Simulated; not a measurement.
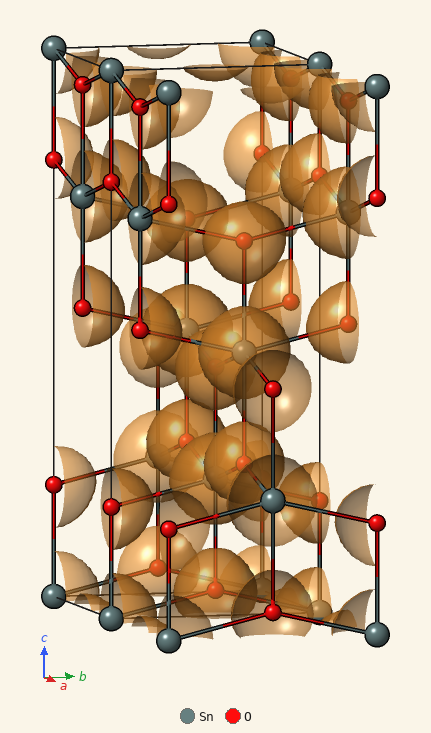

Figure 1: SnO₂. Isosurface of the valence pseudo-density at 1 e/Å³ (orange), seen slightly off an axis. Sticks mark near contacts.

Space group I4₁/amd; a cell that goes back to a database of computed crystals (as listed there, or changed since), not necessarily the ambient phase; started from the database structure prototype, which need not be the ambient phase; computed pressure about 7 GPa in this cell.

All numbers below come from DFT, PBE, plane waves, PAW.

Core electrons are frozen (PAW), and the valence fields are smoothed inside the atomic spheres.

The calculation's input:

```
crystal:
  lattice:
    - [-1.9996376971, 1.9996376971, 5.1012502017]
    - [1.9996376971, -1.9996376971, 5.1012502017]
    - [1.9996376971, 1.9996376971, -5.1012502017]
  atoms:
    - { symbol: Sn, position: [0.75, 0.25, 0.5] }
    - { symbol: Sn, position: [0.0, 0.0, 0.0] }
    - { symbol: O, position: [0.7963396031, 0.7963396031, 0.0] }
    - { symbol: O, position: [0.9536603969, 0.4536603969, 0.5] }
    - { symbol: O, position: [0.2036603969, 0.2036603969, 0.0] }
    - { symbol: O, position: [0.5463396031, 0.0463396031, 0.5] }
kpoints:
  mp_grid: { grid: [10, 10, 10] }
  band_path:
    path:
      - [[0.0, 0.0, 0.0], [-2.605668440226e-18, 2.605668440226e-18, 0.5], [0.25, 0.25, 0.25], [-5.97707720227e-17, 0.5, 5.97707720227e-17], [0.0, 0.0, 0.0], [0.5, 0.5, -0.5], [0.2884139874067, 0.7115860125933, -0.2884139874067]]
      - [[-0.2884139874067, 0.2884139874067, 0.2884139874067], [0.0, 0.0, 0.0]]
      - [[-2.605668440226e-18, 2.605668440226e-18, 0.5], [-0.07682797481338, 0.07682797481338, 0.5]]
      - [[0.5, 0.5, -0.07682797481338], [0.5, 0.5, -0.5]]
    npoints: 10
hamiltonian:
  xc: pbe
scf:
  occupations: { method: fermi_dirac, width: 0.02 }
  n_extra_bands: 5
output:
  forces: true
  stress: true
  eigenvalues: true
  write_density: true
  write_potential: true
  elf: true
  volumetric_format: npy
```

Command:

```sh
dft run input.yaml --threads 4 --pin off --max-ram 5529MiB --backend cpu --events-out ev --progress --plain --runs-dir out
```

Below, planes, directions and counts refer to the conventional cell (a = 4.00 Å, b = 4.00 Å, c = 10.20 Å, α = 90.00°, β = 90.00°, γ = 90.00°).

> How is the density connected at this value?

At this value the density breaks into separate islands; it holds about 70 % of the electrons treated as valence (semicore included). It bridges none of the near contacts. It is pinched off along the sampled Sn–O (2.05 Å) contacts. On the grid the lowest density along these lines, outside the cores, is 0.66 e/Å³ (Sn–O, 2.05 Å).

The PBE band structure behind this (6 atoms in its input) needed 7.5 s (wall time) on 4 threads of Arm Neoverse V1, with a peak memory of 0.52 GiB. The host was shared with other jobs. The program was a development build.
